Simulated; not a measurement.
# Fe (P-1): convergence with k mesh

Aim: find how far k mesh must go before the results for Fe settle, at PBE. This setting moves, with any that are tied to it; all else stays.

Program: an electronic-structure code. These are calculated values, not measurements. Logs are shortened: lines on timing, memory, paths and dates and some standing lists are left out, and cuts for length are marked.

## (1) The cell of the first run

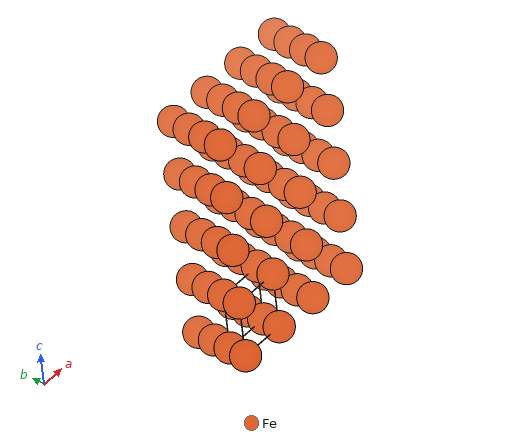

The structure, seen slightly off an axis (iron orange).

This isn't the form of Fe at room conditions, which is bcc.

The cell isn't the ideal one: cell strained at random at fixed volume.

## (2) With k mesh 4 × 4 × 4

Contents of input.yaml:

```yaml
crystal:
  lattice:
    - [0.022659, 1.950637, 1.983711]
    - [1.540589, 0.037744, 1.963694]
    - [1.534376, 1.925584, 0.042032]
  atoms:
    - { symbol: Fe, position: [0.001463, -0.010658, 0.003231], spin: 3.0 }
hamiltonian:
  xc: pbe
  pseudopotentials: { kind: paw }
magnetization:
  spin_polarized: true
kpoints:
  mp_grid: { grid: [4, 4, 4] }
scf:
  occupations: { method: methfessel_paxton, width: 0.1 }
output:
  forces: true
  stress: true
  eigenvalues: true
```

Potentials or basis: built-in PAW.

Command:

```bash
$ dft run input.yaml --threads 2 --pin off --max-ram 5632MiB --backend cpu --events-out ev --progress --plain --runs-dir out
```

Standard output:

```text
Warning: RAYON_NUM_THREADS=2 ignored (pool sized by the plan → 2); use --threads N
Engine: dft, x86_64-unknown-linux-gnu
Pseudopotentials: kind: paw
Pseudopotential: Fe, paw, valence charge 16, recommended cutoff 420 eV (normal), Fe.paw
Functional definition: PBE
  parameter kappa = 0.804
  parameter beta = 0.06672455060314922
  exchange = pbe_x(kappa = kappa, mu = beta*pi^2/3)
  correlation = pbe_c(beta = beta)
Crystal: 1 atoms, lattice volume = 11.435 Å³
Basis set: ecut = 420 eV, 223 PW (Γ), exchange–correlation on 40×36×36 points (8 copies of the dense FFT grid, shifted against one another)
Bands: 14, of which v1, the nominal top of the filled ones, is band 8 counted from 1 (7 counted from 0)
Symmetry: 2 space group operations
Space group: P-1 (ITA 2), of the structure as read, at distance tolerance 2.3e-5 Å
Magnetic group: BNS 2.4 (UNI 4), of the structure as read, at distance tolerance 2.3e-5 Å
k-points: 36 of 64
Non-local potential: Fe, projectors of the file, l = 0: 3, l = 1: 2, l = 2: 3, l = 3: 1
PAW form: soft (Blöchl's): semilocal exchange-correlation on the pseudo side does not see the compensation charge
PAW one-centre angular grid: Fe, 590 points (default); XC on 64 Gauss nodes
Initial density: superposition of atomic densities (chi_scale 0.1, normalization cell)
Starting moments: Σ|m| = 3 μB on 1 of 1 site
Initial wavefunctions: pseudopotential atomic-orbital guess
Functional: x = pbe(κ = 0.804, μ = 0.2195149727645171), c = pbe(β = 0.06672455060314922)
SCF iter   1: F=—  HF=-4480.714196 eV  |F-HF|=—  |Δ(HF+E_count)|=         —  Δρ=1.56e-1 (↑1.56e-1 ↓5.14e-2)  dr2=1.80e0  dr2_m=7.90e-1  M=2.013 μB ∫|m|=2.042 μB  β_m=0.30  ethr=3.10e-3  ⟨swp⟩=4.7  Hψ=4710  notcnv=0
Mixer restart at iter 1: flushing history
preconditioner: auto → none  [metal: Δε(μ)=0.063 eV  Ē_g=14.352 eV  σ=0.100 eV  W_gap=0.35  n_scr=0 (ndim 8)  ℏωp=31.1 eV  f_vac=0.000  D(μ)=0.99/eV (n_scr^D=12)]
SCF iter   2: F=—  HF=-4479.825317 eV  |F-HF|=—  |Δ(HF+E_count)|=   8.89e-1  Δρ=3.02e-2 (↑3.02e-2 ↓2.24e-2)  dr2=8.26e-2  dr2_m=3.49e-2  M=2.425 μB ∫|m|=2.465 μB  β_m=0.28  ethr=3.10e-3  ⟨swp⟩=3.4  Hψ=2516  notcnv=0  defer=100
SCF iter   3: F=—  HF=-4480.053386 eV  |F-HF|=—  |Δ(HF+E_count)|=   2.28e-1  Δρ=1.73e-2 (↑1.39e-2 ↓1.73e-2)  dr2=4.00e-3  dr2_m=2.26e-2  M=2.375 μB ∫|m|=2.424 μB  β_m=0.53  ethr=5.16e-4  ⟨swp⟩=2.9  Hψ=1971  notcnv=0  defer=100
SCF iter   4: F=—  HF=-4480.387317 eV  |F-HF|=—  |Δ(HF+E_count)|=   3.34e-1  Δρ=1.82e-2 (↑6.30e-3 ↓1.82e-2)  dr2=2.33e-2  dr2_m=1.22e-2  M=2.294 μB ∫|m|=2.353 μB  β_m=0.54  ethr=2.50e-5  ⟨swp⟩=2.3  Hψ=2008  notcnv=0  defer=99
SCF iter   5: F=—  HF=-4480.420183 eV  |F-HF|=—  |Δ(HF+E_count)|=   3.29e-2  Δρ=2.20e-2 (↑1.51e-2 ↓2.20e-2)  dr2=6.92e-3  dr2_m=3.52e-2  M=2.213 μB ∫|m|=2.274 μB  β_m=0.69  ethr=2.50e-5  ⟨swp⟩=2.4  Hψ=1873  notcnv=0  defer=99
SCF iter   6: F=-4480.322372 eV  HF=-4480.453964 eV  |F-HF|=1.32e-1  |Δ(HF+E_count)|=   3.38e-2  Δρ=5.42e-2 (↑5.42e-2 ↓2.15e-2)  dr2=1.01e-1  dr2_m=1.32e-1  M=1.984 μB ∫|m|=2.051 μB  β_m=0.36  ethr=2.50e-5  ⟨swp⟩=2.0  Hψ=1995  notcnv=0  defer=99
SCF iter   7: F=-4480.417920 eV  HF=-4480.461653 eV  |F-HF|=4.37e-2  |Δ(HF+E_count)|=   7.69e-3  Δρ=3.36e-2 (↑3.36e-2 ↓1.51e-2)  dr2=2.92e-2  dr2_m=5.82e-2  M=1.983 μB ∫|m|=2.037 μB  β_m=0.79  ethr=2.50e-5  ⟨swp⟩=2.4  Hψ=2001  notcnv=0  defer=99
SCF iter   8: F=-4480.451143 eV  HF=-4480.454719 eV  |F-HF|=3.58e-3  |Δ(HF+E_count)|=   6.93e-3  Δρ=2.14e-2 (↑2.14e-2 ↓2.13e-2)  dr2=3.13e-4  dr2_m=4.74e-2  M=2.006 μB ∫|m|=2.062 μB  β_m=0.89  ethr=2.50e-5  ⟨swp⟩=2.0  Hψ=1923  notcnv=0  defer=99
SCF iter   9: F=-4480.450336 eV  HF=-4480.458415 eV  |F-HF|=8.08e-3  |Δ(HF+E_count)|=   3.70e-3  Δρ=2.67e-2 (↑2.67e-2 ↓2.20e-2)  dr2=2.30e-3  dr2_m=6.16e-2  M=1.986 μB ∫|m|=2.044 μB  β_m=0.89  ethr=1.96e-6  ⟨swp⟩=2.0  Hψ=1732  notcnv=0  defer=98
SCF iter  10: F=-4480.451173 eV  HF=-4480.457335 eV  |F-HF|=6.16e-3  |Δ(HF+E_count)|=   1.08e-3  Δρ=2.34e-2 (↑2.34e-2 ↓1.96e-2)  dr2=1.74e-3  dr2_m=4.81e-2  M=1.970 μB ∫|m|=2.028 μB  β_m=0.28  ethr=1.96e-6  ⟨swp⟩=2.4  Hψ=1541  notcnv=0  defer=96
SCF iter  11: F=-4480.450876 eV  HF=-4480.448424 eV  |F-HF|=2.45e-3  |Δ(HF+E_count)|=   8.91e-3  Δρ=1.36e-2 (↑1.36e-2 ↓1.23e-2)  dr2=5.11e-4  dr2_m=1.71e-2  M=1.967 μB ∫|m|=2.023 μB  β_m=0.73  ethr=1.96e-6  ⟨swp⟩=2.0  Hψ=1823  notcnv=0  defer=96
SCF iter  12: F=-4480.452713 eV  HF=-4480.452575 eV  |F-HF|=1.38e-4  |Δ(HF+E_count)|=   4.15e-3  Δρ=5.25e-3 (↑3.08e-3 ↓5.25e-3)  dr2=6.53e-4  dr2_m=1.69e-3  M=1.950 μB ∫|m|=2.007 μB  β_m=0.73  ethr=1.96e-6  ⟨swp⟩=2.0  Hψ=1629  notcnv=0  defer=96
SCF iter  13: F=-4480.453049 eV  HF=-4480.453343 eV  |F-HF|=2.94e-4  |Δ(HF+E_count)|=   7.68e-4  Δρ=4.97e-3 (↑4.97e-3 ↓3.99e-3)  dr2=1.06e-4  dr2_m=2.08e-3  M=1.937 μB ∫|m|=1.996 μB  β_m=0.76  ethr=1.96e-6  ⟨swp⟩=2.0  Hψ=1558  notcnv=0  defer=96
SCF iter  14: F=-4480.453139 eV  HF=-4480.453142 eV  |F-HF|=3.13e-6  |Δ(HF+E_count)|=   2.01e-4  Δρ=1.12e-3 (↑1.12e-3 ↓8.18e-4)  dr2=1.08e-5  dr2_m=9.68e-5  M=1.939 μB ∫|m|=2.000 μB  β_m=0.88  ethr=6.63e-7  ⟨swp⟩=2.7  Hψ=1593  notcnv=0  defer=96
SCF iter  15: F=-4480.453150 eV  HF=-4480.453152 eV  |F-HF|=2.47e-6  |Δ(HF+E_count)|=   1.03e-5  Δρ=5.35e-4 (↑5.35e-4 ↓3.16e-4)  dr2=5.30e-6  dr2_m=1.84e-5  M=1.938 μB ∫|m|=2.000 μB  β_m=0.94  ethr=6.78e-8  ⟨swp⟩=2.1  Hψ=1271  notcnv=0  defer=96
SCF iter  16: F=-4480.450703 eV  HF=-4480.450734 eV  |F-HF|=3.11e-5  |Δ(HF+E_count)|=         —  Δρ=1.09e-3 (↑1.09e-3 ↓5.25e-4)  dr2=6.51e-5  dr2_m=5.16e-5  M=1.934 μB ∫|m|=1.995 μB  β_m=0.94  ethr=3.31e-8  ⟨swp⟩=2.3  Hψ=1321  notcnv=0  defer=96
Mixer restart at iter 16: flushing history
iteration 16: the input's own smearing fills from here on; a Gaussian of 0.1 eV has filled iterations ahead of it
SCF iter  17: F=—  HF=-4480.450860 eV  |F-HF|=—  |Δ(HF+E_count)|=   1.26e-4  S|Δr|=    0.00e0  Δρ=1.63e-3 (↑1.25e-3 ↓1.63e-3)  dr2=6.06e-4  dr2_m=8.57e-6  M=1.931 μB ∫|m|=1.992 μB  β_m=0.47  ethr=3.31e-8  ⟨swp⟩=2.8  Hψ=1666  notcnv=0  defer=96  recentre
SCF iter  18: F=—  HF=-4480.450760 eV  |F-HF|=—  |Δ(HF+E_count)|=   9.95e-5  S|Δr|=    0.00e0  Δρ=1.11e-3 (↑1.11e-3 ↓2.93e-4)  dr2=1.23e-4  dr2_m=2.63e-5  M=1.933 μB ∫|m|=1.993 μB  β_m=0.27  ethr=3.31e-8  ⟨swp⟩=3.0  Hψ=1789  notcnv=0  defer=94
SCF iter  19: F=—  HF=-4480.450745 eV  |F-HF|=—  |Δ(HF+E_count)|=   1.52e-5  S|Δr|=    0.00e0  Δρ=3.26e-4 (↑3.26e-4 ↓2.77e-4)  dr2=6.19e-7  dr2_m=9.29e-6  M=1.933 μB ∫|m|=1.993 μB  β_m=0.53  ethr=3.31e-8  ⟨swp⟩=2.0  Hψ=1553  notcnv=0  defer=93
SCF iter  20: F=—  HF=-4480.450750 eV  |F-HF|=—  |Δ(HF+E_count)|=   5.06e-6  S|Δr|=    0.00e0  Δρ=3.29e-5 (↑2.65e-5 ↓3.29e-5)  dr2=4.27e-8  dr2_m=7.57e-8  M=1.932 μB ∫|m|=1.991 μB  β_m=0.73  ethr=6.25e-10  ⟨swp⟩=6.5  Hψ=5122  notcnv=0
SCF iter  21: F=—  HF=-4480.450750 eV  |F-HF|=—  |Δ(HF+E_count)|=   1.19e-7  S|Δr|=    0.00e0  Δρ=2.05e-5 (↑2.05e-5 ↓1.34e-5)  dr2=1.06e-8  dr2_m=2.65e-8  M=1.932 μB ∫|m|=1.991 μB  β_m=0.86  ethr=2.67e-10  ⟨swp⟩=3.7  Hψ=2756  notcnv=0
SCF iter  22: F=-4480.450750 eV  HF=-4480.450750 eV  |F-HF|=8.18e-10  |Δ(HF+E_count)|=   4.31e-8  S|Δr|=    0.00e0  Δρ=4.50e-6 (↑4.23e-6 ↓4.50e-6)  dr2=2.22e-9  dr2_m=8.69e-10  M=1.932 μB ∫|m|=1.991 μB  ethr=6.64e-11  ⟨swp⟩=4.2  Hψ=3691  notcnv=0
SCF 1 converged in 22 iterations: F = -4480.450750 eV  dr2 = 2.22e-9
this state was not tested for a lower state beside it, because cold or Methfessel-Paxton smearing, or corrected tetrahedra, fill the levels in a way that the test cannot read (fill_not_monotonic; see scf.lower_state_search)
SCF converged after 22 iterations
Magnetization: 1.9322 μB (8.9661 up, 7.0339 down)
Absolute magnetization: 1.9911 μB (∫|ρ↑−ρ↓|, with the PAW one-centre terms)
Spin contamination: 0.0188 ħ² per cell (⟨S²⟩ above its minimum at these occupations)
Per-site moments (μB) at R_I (Å): [(1.942221262369701, 1.0073509958333156)]
Free energy (F): -4480.450750 eV
Harris-Foulkes:  -4480.450750 eV  (|F-HF|=8.18e-10)
Internal energy: -4480.451432 eV  (E = F + TS)
E sigma→0 (E₀):  -4480.450921 eV
Entropy (-TS):   0.000681 eV (0.681 meV/atom)
Fermi energy:    18.675850 eV
Step filling:    the computed levels leave a gap of 0.0025 eV = 0.0 smearing widths at the electron count; against every level under it full and every level over it empty, smearing changes F+E_penalty+E_count by +0.030 meV and its σ→0 estimate by -0.140 meV
--- Per-component energies (eV) ---
  E_band       = -213.580481
  E_kinetic    = 350.978153
  E_local      = -2073.372831  (includes V_loc(G=0)·N_el)
  E_nonlocal   = 217.769414
  E_hartree    = 870.707202
  E_xc         = -117.942236
  E_vxc        = -151.875813  (∫ρ·V_xc dr)
  E_paw        = -1365.986804  (= ΣΔE_a)
  E_vpaw       = -298.496922  (= ΣTr[D̂ρ^β])
  E_aug_tail   = 0.000885  (compensation charges beyond the density's cutoff)
  E_ewald      = -2362.605215
  E_smearing   = 0.000681  (= −TS)
  E_closure    = -0.000000  (closes the sum)
  Σ components = -4480.450750   (vs F -4480.450750, Δ=0.00e0)
--- Forces (eV/Å), atoms counted from 1 ---
  atom   1  Fe     0.00000000     0.00000000     0.00000000
  max |Σ_I F_I| component: 0.00e0 eV/Å
--- Stress (GPa, compression-positive) ---
      -15.251296      -1.257860      -0.047251
       -1.257858       0.678922      -1.878271
       -0.047190      -1.878237      -4.544231
  P = ⅓ Tr σ = -6.3722 GPa (-63.722 kbar)
--- Band table (eV; the first three rows and the last of 72) ---
  k-point 0 ↑: bands = ["-69.5141", "-35.3666", "-35.3044", "-35.2755", "9.8649", "16.0213", "16.2644", "16.7237", "17.0457", "17.5574", "41.2091", "42.8740", "43.8956", "47.3730"]
  k-point 1 ↑: bands = ["-69.4748", "-35.5306", "-35.3766", "-35.3155", "12.1275", "15.8398", "16.0325", "17.1010", "17.4382", "17.5682", "33.8826", "39.2696", "41.7808", "43.6457"]
  k-point 2 ↑: bands = ["-69.4355", "-35.7318", "-35.4352", "-35.3269", "13.5573", "15.3540", "16.9882", "17.8926", "18.7313", "18.9475", "25.6396", "36.6148", "39.1354", "42.0750"]
  k-point 35 ↓: bands = ["-67.1586", "-33.5052", "-33.1674", "-33.0761", "14.6033", "16.9851", "18.4279", "19.3085", "20.2865", "20.6958", "26.2924", "37.6918", "40.7634", "43.4811"]
```

Run time: 1.4 s. Hardware: 2 threads of Intel Xeon 6975P-C (Granite Rapids), shared host; peak memory 0.31 GiB.

What came out:

```yaml
Free_energy: -4480.4508 eV
Pressure: -6.4 GPa
Band_gap_on_the_k_mesh: none (metal or under the smearing width)
Net_moment: 1.93 μB per cell
Absolute_moment: 1.99 μB per cell
Site_moments: Fe +1.94 μB
```

## (3) With k mesh 5 × 5 × 5

input.yaml: that of step 2 with these lines changed.

```diff
@@ -13,3 +13,3 @@
 kpoints:
-  mp_grid: { grid: [4, 4, 4] }
+  mp_grid: { grid: [5, 5, 5] }
 scf:
```

Potentials or basis: built-in PAW.

Command:

```bash
$ dft run input.yaml --threads 2 --pin off --max-ram 5632MiB --backend cpu --events-out ev --progress --plain --runs-dir out
```

It took 1.2 s on 2 threads of Intel Xeon 6975P-C (Granite Rapids), shared host; peak memory 0.32 GiB.

Results:

```yaml
Free_energy: -4480.3892 eV
Pressure: -0.8 GPa
Band_gap_on_the_k_mesh: none (metal or under the smearing width)
Net_moment: 2.13 μB per cell
Absolute_moment: 2.22 μB per cell
Site_moments: Fe +2.16 μB
```

## (4) With k mesh 6 × 6 × 6

input.yaml: that of step 3 with these lines changed.

```diff
@@ -13,3 +13,3 @@
 kpoints:
-  mp_grid: { grid: [5, 5, 5] }
+  mp_grid: { grid: [6, 6, 6] }
 scf:
```

Command:

```bash
$ dft run input.yaml --threads 2 --pin off --max-ram 5632MiB --backend cpu --events-out ev --progress --plain --runs-dir out
```

It took 1.5 s on 2 threads of Intel Xeon 6975P-C (Granite Rapids), shared host; peak memory 0.34 GiB.

What came out:

```
Free energy            : -4480.4772 eV
Pressure               : 1.0 GPa
Band gap on the k mesh : none (metal or under the smearing width)
Net moment             : 2.28 μB per cell
Absolute moment        : 2.39 μB per cell
Site moments           : Fe +2.32 μB
```

## (5) With k mesh 7 × 7 × 7

input.yaml: that of step 4 with these lines changed.

```diff
@@ -13,3 +13,3 @@
 kpoints:
-  mp_grid: { grid: [6, 6, 6] }
+  mp_grid: { grid: [7, 7, 7] }
 scf:
```

Command:

```bash
$ dft run input.yaml --threads 2 --pin off --max-ram 5632MiB --backend cpu --events-out ev --progress --plain --runs-dir out
```

It took 2.2 s on 2 threads of Intel Xeon 6975P-C (Granite Rapids), shared host; peak memory 0.36 GiB.

Results:

```yaml
Free_energy: -4480.4522 eV
Pressure: -0.1 GPa
Band_gap_on_the_k_mesh: none (metal or under the smearing width)
Net_moment: 2.20 μB per cell
Absolute_moment: 2.31 μB per cell
Site_moments: Fe +2.24 μB
```

## (6) With k mesh 9 × 9 × 9

input.yaml: that of step 5 with these lines changed.

```diff
@@ -13,3 +13,3 @@
 kpoints:
-  mp_grid: { grid: [7, 7, 7] }
+  mp_grid: { grid: [9, 9, 9] }
 scf:
```

Potentials or basis: built-in PAW.

Command:

```bash
$ dft run input.yaml --threads 2 --pin off --max-ram 5632MiB --backend cpu --events-out ev --progress --plain --runs-dir out
```

Run time: 4.5 s. Hardware: 2 threads of Intel Xeon 6975P-C (Granite Rapids), shared host; peak memory 0.42 GiB.

The run converged. Its results:

| Property | Result |
| --- | --- |
| Free energy | -4480.4540 eV |
| Pressure | -0.6 GPa |
| Band gap on the k mesh | none (metal or under the smearing width) |
| Net moment | 2.20 μB per cell |
| Absolute moment | 2.30 μB per cell |
| Site moments | Fe +2.23 μB |

## (7) With k mesh 12 × 12 × 12

input.yaml: that of step 6 with these lines changed.

```diff
@@ -13,3 +13,3 @@
 kpoints:
-  mp_grid: { grid: [9, 9, 9] }
+  mp_grid: { grid: [12, 12, 12] }
 scf:
```

Command:

```bash
$ dft run input.yaml --threads 2 --pin off --max-ram 5632MiB --backend cpu --events-out ev --progress --plain --runs-dir out
```

It took 9.8 s on 2 threads of Intel Xeon 6975P-C (Granite Rapids), shared host; peak memory 0.58 GiB.

The run converged. Its results:

```yaml
Free_energy: -4480.4526 eV
Pressure: 0.3 GPa
Band_gap_on_the_k_mesh: none (metal or under the smearing width)
Net_moment: 2.22 μB per cell
Absolute_moment: 2.34 μB per cell
Site_moments: Fe +2.27 μB
```

## (8) With k mesh 15 × 15 × 15

input.yaml: that of step 7 with these lines changed.

```diff
@@ -13,3 +13,3 @@
 kpoints:
-  mp_grid: { grid: [12, 12, 12] }
+  mp_grid: { grid: [15, 15, 15] }
 scf:
```

Command:

```bash
$ dft run input.yaml --threads 2 --pin off --max-ram 5632MiB --backend cpu --events-out ev --progress --plain --runs-dir out
```

Wall time 18 s (2 threads of Intel Xeon 6975P-C (Granite Rapids), shared host); peak memory 0.81 GiB.

The run converged. Its results:

| Quantity | Value |
| --- | --- |
| Free energy | -4480.4518 eV |
| Pressure | 0.0 GPa |
| Band gap on the k mesh | none (metal or under the smearing width) |
| Net moment | 2.21 μB per cell |
| Absolute moment | 2.32 μB per cell |
| Site moments | Fe +2.25 μB |

## (9) With k mesh 18 × 18 × 18

input.yaml: that of step 8 with these lines changed.

```diff
@@ -13,3 +13,3 @@
 kpoints:
-  mp_grid: { grid: [15, 15, 15] }
+  mp_grid: { grid: [18, 18, 18] }
 scf:
```

Potentials or basis: built-in PAW.

Command:

```bash
$ dft run input.yaml --threads 2 --pin off --max-ram 5632MiB --backend cpu --events-out ev --progress --plain --runs-dir out
```

Wall time 33 s (2 threads of Intel Xeon 6975P-C (Granite Rapids), shared host); peak memory 1.2 GiB.

It converged, with:

| Quantity | Value |
| --- | --- |
| Free energy | -4480.4503 eV |
| Pressure | 0.1 GPa |
| Band gap on the k mesh | none (metal or under the smearing width) |
| Net moment | 2.21 μB per cell |
| Absolute moment | 2.33 μB per cell |
| Site moments | Fe +2.26 μB |

## (10) With k mesh 21 × 21 × 21

input.yaml: that of step 9 with these lines changed.

```diff
@@ -13,3 +13,3 @@
 kpoints:
-  mp_grid: { grid: [18, 18, 18] }
+  mp_grid: { grid: [21, 21, 21] }
 scf:
```

Command:

```bash
$ dft run input.yaml --threads 2 --pin off --max-ram 5632MiB --backend cpu --events-out ev --progress --plain --runs-dir out
```

Wall time 49 s (2 threads of Intel Xeon 6975P-C (Granite Rapids), shared host); peak memory 1.6 GiB.

It converged, with:

* Free energy: -4480.4496 eV
* Pressure: 0.0 GPa
* Band gap on the k mesh: none (metal or under the smearing width)
* Net moment: 2.21 μB per cell
* Absolute moment: 2.32 μB per cell
* Site moments: Fe +2.25 μB

## (11) Result

```tsv
k mesh	energy less the tightest run, at zero smearing (meV/atom)	pressure (GPa)	absolute moment (μB)	SCF cycles	CPU time (s)	peak memory (GiB)
4 × 4 × 4	-1.30	-6.37	1.99	22	2.3	0.31
5 × 5 × 5	60.48	-0.75	2.22	14	2.1	0.32
6 × 6 × 6	-27.59	1.03	2.39	11	2.6	0.34
7 × 7 × 7	-2.31	-0.10	2.31	12	4	0.36
9 × 9 × 9	-4.41	-0.56	2.30	13	8.2	0.42
12 × 12 × 12	-2.96	0.32	2.34	12	18	0.58
15 × 15 × 15	-2.13	-0.01	2.32	11	34	0.81
18 × 18 × 18	-0.74	0.08	2.33	12	62	1.2
21 × 21 × 21	0.00	0.03	2.32	12	91	1.6
```

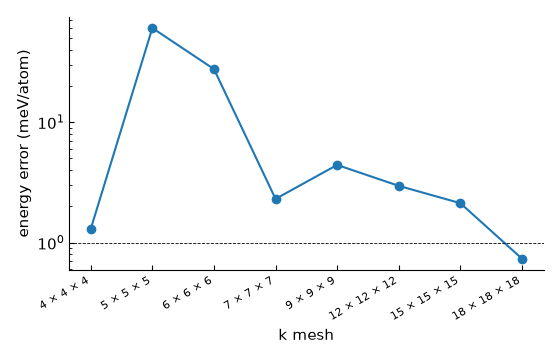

Size of the energy error against the tightest run, which is left out; errors under 0.01 meV/atom are drawn at 0.01, and the dashed line marks 1 meV/atom.

Against the tightest run, the energy stays within 1 meV/atom from 18 × 18 × 18 on; the pressure stays within 0.1 GPa from 15 × 15 × 15 on; the absolute moment stays within 0.02 μB from 12 × 12 × 12 on. Meshes of other sizes hit other points, so gaps and Fermi surfaces needn't settle smoothly. The tightest run that finished is the yardstick and may itself not be fully converged.
